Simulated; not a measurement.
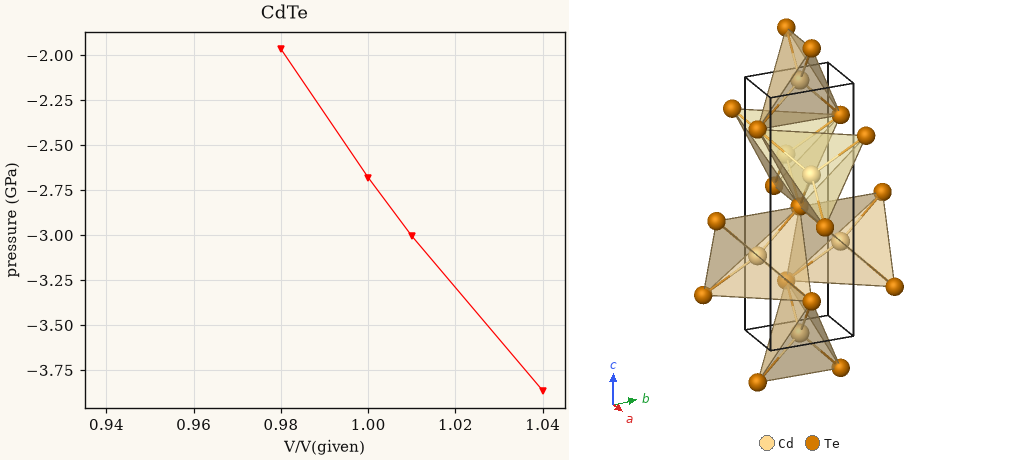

Plotted: pressure against V/V(given) for CdTe, space group P3_121 (No. 152). The conventional cell is drawn beside the plot.

Cell as given: a = 4.625 Å, b = 4.625 Å, c = 10.500 Å, α = 90.00°, β = 90.00°, γ = 120.00°; 6 atoms.

Calculation: periodic Kohn-Sham DFT of a crystal at fixed atoms, scaled to the stated factor times the given cell; pressure positive in compression. Level: PBEsol.

- method: frozen-core PAW
- relativity: scalar
- k mesh: 9×9×4
- occupations: Fermi–Dirac
- smearing width: 0.03 eV
- wave cutoff: 420 eV
- PAW set: soft_2

V(given) is 32.41 Å³/atom.

The point at V/V(given) 0.94 is left out of the plot. What does the calculation give there?

```tsv
V/V(given)	pressure (GPa)
0.94	-0.247
```

Caveats: PAW files made with PBE; field gradient without spin-orbit coupling on heavy atoms; no gap: field gradients move with the k mesh; no spin-orbit coupling on heavy atoms; small gap, it may come from the mesh; the volumes run don't bracket the minimum of the energy, so any equilibrium value is extrapolated; the atomic fractions, and in a volume scan the shape, are frozen while scaling, which makes layered, chain and framework solids too stiff.

Run times: 5 timed runs behind this (inputs of 6 atoms) took 9.4 to 38 s of wall time each (median 9.8 s), on 2 threads of Intel Xeon Platinum 8559C (Emerald Rapids). Launch command: `dft run input.yaml --threads 2 --pin off --max-ram 8192MiB --backend cpu --events-out ev --progress --plain --runs-dir out`. The hosts were shared with other jobs. The program was a development build.
